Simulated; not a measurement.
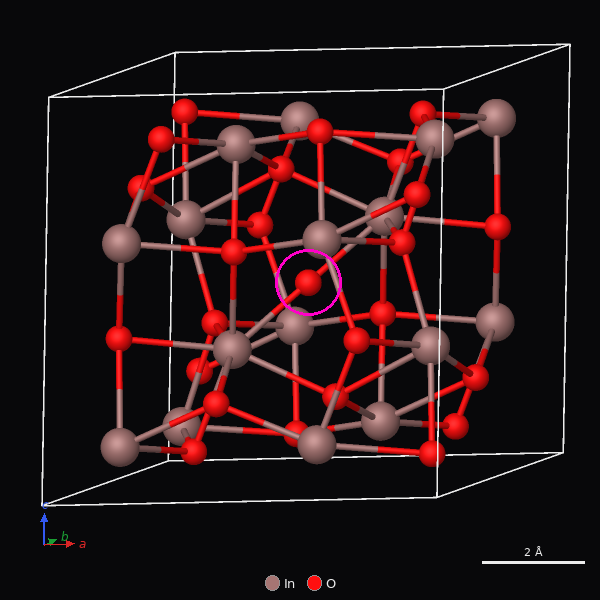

Ball-and-stick representation of a periodic structure, projected slightly off an axis. One supercell is framed, with atoms on its boundary repeated. The host is In2O3, in a cell of 40 sites, and the cell is neutral. A ring marks the defect's site.

### Name the defect and give its surroundings.

An interstitial oxygen atom. It is bonded to two In in a linear arrangement at about 2.1 Å.

The atoms were relaxed in the host's cell with the program, DFT PBE, scalar-relativistic, plane waves, PAW.

Run time: the PBE relaxation behind this (41 atoms in its input) took 94 s of wall time on 8 threads of Arm Neoverse V1, with a peak memory of 2.4 GiB. The machine was shared with other jobs. The program was a development build.
